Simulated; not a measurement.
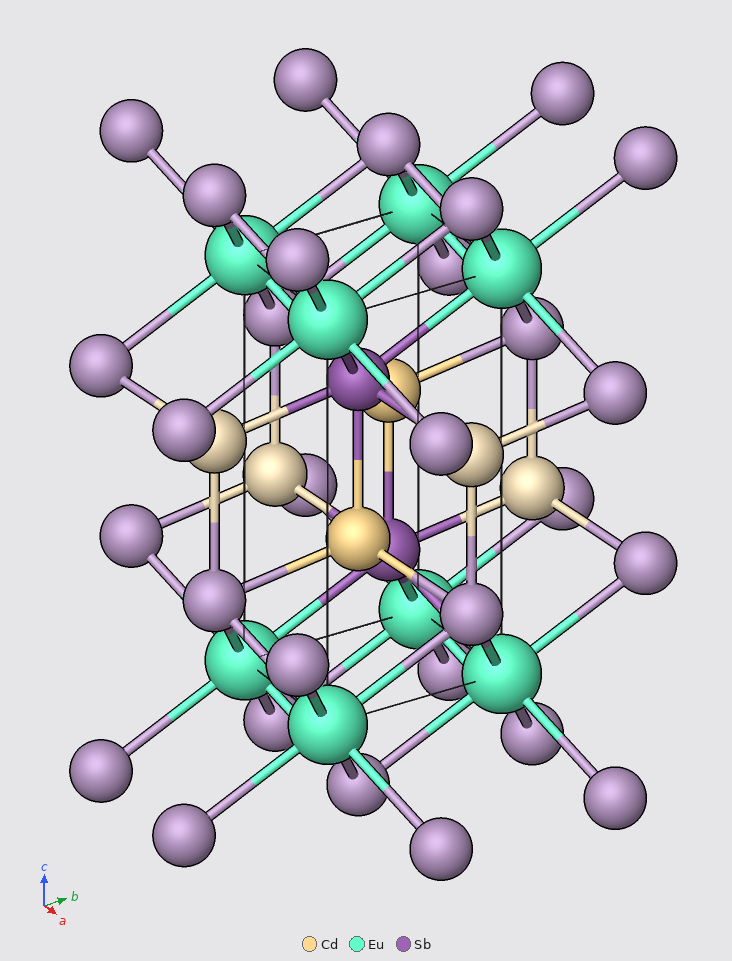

We look at a ball-and-stick model of the crystal slightly off an axis. The parallelepiped is the conventional unit cell. Neighbours across the faces are drawn wherever a bond reaches them, in fainter colours.

EuCd2Sb2, CaAl₂Si₂ type, space group P-3m1 (No. 164), a = 4.785 Å, b = 4.785 Å, c = 7.651 Å, α = 90.00°, β = 90.00°, γ = 120.00°. The cell started as a structure listed in the Materials Project. Earlier steps of the study, as a rule a relaxation of our own, may have changed the cell and positions, so they can lie some per cent off the listed ones. The program was used for an electronic-structure calculation on it.

This one geometry was computed with an electronic-structure code (DFT, plane waves, PAW) at four levels of theory: PBEsol, LDA, r2SCAN and PBE with spin-orbit coupling.

### Which level gives the highest pressure at this volume, and what does that say about its equilibrium volume?

Highest: PBE with spin-orbit coupling (-0.1 GPa), which points to the largest equilibrium volume. Lowest, with the smallest volume: LDA (-4.4 GPa). Levels within 0.5 GPa of each other can't be told apart.

### How does the band gap change with the level of theory?

All levels give a metal.

### Collect the results in a table.

| level | cutoff (eV) | k-mesh of the run's cell | gap (eV) | pressure (GPa) | absolute moment (μB/atom) |
| --- | --- | --- | --- | --- | --- |
| PBEsol | 420 | 8×8×4 | metal | -2.7 | 1.43 |
| LDA | 420 | 8×8×4 | metal | -4.4 | 1.42 |
| r2SCAN | 500 | 8×8×4 | metal | -0.8 | 1.44 |
| PBE with spin-orbit coupling | 420 | 8×8×4 | metal | -0.1 | 1.42 |

Gaps are taken on the k-mesh, the band path or extra points of each run.

Wall times with 5 atoms in the input: LDA single point, 14 s; PBEsol single point, 14 s; r2SCAN single point, 41 s; PBE single point with spin-orbit coupling, 2 min. They ran on 4 threads of Arm Neoverse V2. Launch command: `dft run input.yaml --threads 4 --pin off --max-ram 7168MiB --backend cpu --events-out ev --progress --plain --runs-dir out`. Each time covers all that its run computed. The hosts were shared, so the times are rough. The program was a development build.
